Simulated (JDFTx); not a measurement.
# Electronic-structure run, with input and output: MoS$_{2}$

MoS$_{2}$ (P-3m1, 3 atoms in the cell), computed with Kohn-Sham DFT of a periodic cell, BLYP, PseudoDojo-SR-PBE-0.5-standard, no spin polarisation (JDFTx 1.7.0 (patched build)).

The structure derives from a Materials Project entry.

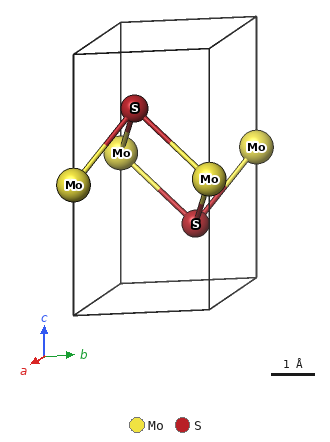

The structure (ball-and-stick view of the cell of the calculation, seen slightly off an axis). Near neighbours in the crystal (not all of them lie inside the picture): Mo has 6 S at 2.42 Å; S has 3 Mo at 2.42 Å.

**Input**
```
lattice \
    6.0990240984    -3.0495120492     0.0000000000 \
    0.0000000000     5.2819098074     0.0000000000 \
    0.0000000000     0.0000000000    11.9288459328
coords-type Cartesian
ion Mo     0.0000000000     0.0000000000     5.9644229664 1
ion S      3.0495120495     1.7606366023     8.8831811008 1
ion S     -0.0000000003     3.5212732051     3.0456648319 1

ion-species pseudo/Mo.upf
ion-species pseudo/S.upf
elec-cutoff 40 320
elec-ex-corr gga-x-b88 gga-c-lyp
elec-smearing Fermi 0.0018374661
elec-n-bands 19
electronic-minimize nIterations 30 energyDiffThreshold 1e-06
davidson-band-ratio 1.3
forces-output-coords Cartesian
include path.kpoints
symmetries none
fix-electron-density run.$VAR

dump-name bands.$VAR
dump End Ecomponents EigStats BandEigs Kpoints Forces
```

**File path.kpoints**
```
kpoint +0.0000000000 +0.0000000000 +0.0000000000 0.020000000000
kpoint +0.0833333333 +0.0000000000 +0.0000000000 0.020000000000
kpoint +0.1666666667 +0.0000000000 +0.0000000000 0.020000000000
kpoint +0.2500000000 +0.0000000000 +0.0000000000 0.020000000000
kpoint +0.3333333333 +0.0000000000 +0.0000000000 0.020000000000
kpoint +0.4166666667 +0.0000000000 +0.0000000000 0.020000000000
kpoint +0.5000000000 +0.0000000000 +0.0000000000 0.020000000000
kpoint +0.4444444444 +0.1111111111 +0.0000000000 0.020000000000
kpoint +0.3888888889 +0.2222222222 +0.0000000000 0.020000000000
kpoint +0.3333333333 +0.3333333333 +0.0000000000 0.020000000000
kpoint +0.2916666667 +0.2916666667 +0.0000000000 0.020000000000
kpoint +0.2500000000 +0.2500000000 +0.0000000000 0.020000000000
kpoint +0.2083333333 +0.2083333333 +0.0000000000 0.020000000000
kpoint +0.1666666667 +0.1666666667 +0.0000000000 0.020000000000
kpoint +0.1250000000 +0.1250000000 +0.0000000000 0.020000000000
kpoint +0.0833333333 +0.0833333333 +0.0000000000 0.020000000000
kpoint +0.0416666667 +0.0416666667 +0.0000000000 0.020000000000
kpoint +0.0000000000 +0.0000000000 +0.0000000000 0.020000000000
kpoint +0.0000000000 +0.0000000000 +0.1666666667 0.020000000000
kpoint +0.0000000000 +0.0000000000 +0.3333333333 0.020000000000
kpoint +0.0000000000 +0.0000000000 +0.5000000000 0.020000000000
kpoint +0.0714285714 +0.0000000000 +0.5000000000 0.020000000000
kpoint +0.1428571429 +0.0000000000 +0.5000000000 0.020000000000
kpoint +0.2142857143 +0.0000000000 +0.5000000000 0.020000000000
kpoint +0.2857142857 +0.0000000000 +0.5000000000 0.020000000000
kpoint +0.3571428571 +0.0000000000 +0.5000000000 0.020000000000
kpoint +0.4285714286 +0.0000000000 +0.5000000000 0.020000000000
kpoint +0.5000000000 +0.0000000000 +0.5000000000 0.020000000000
kpoint +0.4583333333 +0.0833333333 +0.5000000000 0.020000000000
kpoint +0.4166666667 +0.1666666667 +0.5000000000 0.020000000000
kpoint +0.3750000000 +0.2500000000 +0.5000000000 0.020000000000
kpoint +0.3333333333 +0.3333333333 +0.5000000000 0.020000000000
kpoint +0.3000000000 +0.3000000000 +0.5000000000 0.020000000000
kpoint +0.2666666667 +0.2666666667 +0.5000000000 0.020000000000
kpoint +0.2333333333 +0.2333333333 +0.5000000000 0.020000000000
kpoint +0.2000000000 +0.2000000000 +0.5000000000 0.020000000000
kpoint +0.1666666667 +0.1666666667 +0.5000000000 0.020000000000
kpoint +0.1333333333 +0.1333333333 +0.5000000000 0.020000000000
kpoint +0.1000000000 +0.1000000000 +0.5000000000 0.020000000000
kpoint +0.0666666667 +0.0666666667 +0.5000000000 0.020000000000
kpoint +0.0333333333 +0.0333333333 +0.5000000000 0.020000000000
kpoint +0.0000000000 +0.0000000000 +0.5000000000 0.020000000000
kpoint +0.5000000000 +0.0000000000 +0.5000000000 0.020000000000
kpoint +0.5000000000 +0.0000000000 +0.3333333333 0.020000000000
kpoint +0.5000000000 +0.0000000000 +0.1666666667 0.020000000000
kpoint +0.5000000000 +0.0000000000 +0.0000000000 0.020000000000
kpoint +0.3333333333 +0.3333333333 +0.0000000000 0.020000000000
kpoint +0.3333333333 +0.3333333333 +0.1666666667 0.020000000000
kpoint +0.3333333333 +0.3333333333 +0.3333333333 0.020000000000
kpoint +0.3333333333 +0.3333333333 +0.5000000000 0.020000000000
```

Launched with:
```bash
jdftx -c 1 -i bands.in -o bands.out
```

**Log**
```
*************** JDFTx 1.7.0 (patched build) ***************

Input parsed successfully to the following command list (including defaults):
[... the input with its defaults ...]

---------- Initializing the Grid ----------
R =
[      6.09902     -3.04951            0  ]
[            0      5.28191            0  ]
[            0            0      11.9288  ]
unit cell volume = 384.282
G =
[     1.0302   0.594783         -0  ]
[          0    1.18957          0  ]
[          0         -0   0.526722  ]
Minimum fftbox size, Smin = [  52  52  100  ]
Chosen fftbox size, S = [  54  54  100  ]

---------- Initializing tighter grid for wavefunction operations ----------
R =
[      6.09902     -3.04951            0  ]
[            0      5.28191            0  ]
[            0            0      11.9288  ]
unit cell volume = 384.282
G =
[     1.0302   0.594783         -0  ]
[          0    1.18957          0  ]
[          0         -0   0.526722  ]
Minimum fftbox size, Smin = [  36  36  68  ]
Chosen fftbox size, S = [  36  36  70  ]

---------- Exchange Correlation functional ----------
Initialized LibXC exchange functional 'Becke 88'
Initialized LibXC correlation functional 'Lee, Yang & Parr'

---------- Setting up pseudopotentials ----------
Width of ionic core gaussian charges (only for fluid interactions / plotting) set to 0

Reading pseudopotential file 'pseudo/Mo.upf':
  'Mo' pseudopotential, 'PBE' functional
  Generated using ONCVPSP code by D. R. Hamann
  14 valence electrons, 4 orbitals, 6 projectors, 1001 radial grid points, with lMax = 2
    4S    l: 0   occupation:  2.0   eigenvalue: -2.364714
    4P    l: 1   occupation:  6.0   eigenvalue: -1.414320
    4D    l: 2   occupation:  5.0   eigenvalue: -0.137921
    5S    l: 0   occupation:  1.0   eigenvalue: -0.150182
  Core radius for overlap checks: 1.35 bohrs.

Reading pseudopotential file 'pseudo/S.upf':
  'S' pseudopotential, 'PBE' functional
  Generated using ONCVPSP code by D. R. Hamann
  6 valence electrons, 2 orbitals, 6 projectors, 1001 radial grid points, with lMax = 2
    3S    l: 0   occupation:  2.0   eigenvalue: -0.634163
    3P    l: 1   occupation:  4.0   eigenvalue: -0.257567
  Core radius for overlap checks: 1.43 bohrs.

Initialized 2 species with 3 total atoms.

Folded 50 k-points by 1x1x1 to 50 k-points.

---------- Setting up k-points, bands, fillings ----------
No reducable k-points.
Computing the number of bands and number of electrons
Calculating initial fillings.
nElectrons:  26.000000   nBands: 19   nStates: 50

----- Setting up reduced wavefunction bases (one per k-point) -----
average nbasis = 4642.620 , ideal nbasis = 4643.375

---------- Setting up ewald sum ----------
Optimum gaussian width for ewald sums = 2.415126 bohr.
Real space sum over 1183 unit cells with max indices [  6  6  3  ]
Reciprocal space sum over 2299 terms with max indices [  5  5  9  ]

---------- Allocating electronic variables ----------
Reading n from file 'run.n' ... done
Initializing wave functions:  linear combination of atomic orbitals
Note: number of bands (19) exceeds available atomic orbitals (18)

----------- Band structure minimization -------------
Minimization will be done independently for each quantum number.

---- Minimization of quantum number:     0  [ +0.0000000 +0.0000000 +0.0000000 ]  0.040000000 ----
BandDavidson: Iter:   0  Eband: +0.028573703726496
BandDavidson: Iter:   1  Eband: +0.008991594052701  dEband: -1.958211e-02
BandDavidson: Iter:   2  Eband: +0.006095370982938  dEband: -2.896223e-03
BandDavidson: Iter:   3  Eband: +0.005544562774577  dEband: -5.508082e-04
[... 841 lines of inner loops ...]
BandDavidson: Iter:  11  Eband: +0.005542633221859  dEband: -1.198310e-06
BandDavidson: Iter:  12  Eband: +0.005541938238490  dEband: -6.949834e-07
BandDavidson: Converged (dEband<1.000000e-06)
	FillingsUpdate:  mu: +0.385415241  nElectrons: 26.000000
WARNING: these k-points are no uniform mesh, so that mu and the fillings of partly filled bands are only those of these points: take mu from the calculation that made the density or potential.

Dumping 'bands.eigStats' ...
	eMin: -1.881358 at state 18 ( [ +0.000000 +0.000000 +0.166667 ] spin 0 )
	HOMO: +0.385149 at state 40 ( [ +0.033333 +0.033333 +0.500000 ] spin 0 )
	mu  : +0.385415
	LUMO: +0.385880 at state 34 ( [ +0.233333 +0.233333 +0.500000 ] spin 0 )
	eMax: +0.731849 at state 46 ( [ +0.333333 +0.333333 +0.000000 ] spin 0 )
	HOMO-LUMO gap: +0.000731
	Optical gap  : +0.009905 at state 35 ( [ +0.200000 +0.200000 +0.500000 ] spin 0 )
Done!
```

**Key numbers**

- outcome: converged
- space group (tolerance 0.01 Å): P-3m1 (164)
- electrons treated: 26
- Fermi energy: 10.631 eV
- gap on the band path: 0.00 eV
- hardware: 1 thread of Arm Neoverse V2, 24 GiB of memory available, shared host
- wall time: 53 s
- peak memory: 0.15 GiB
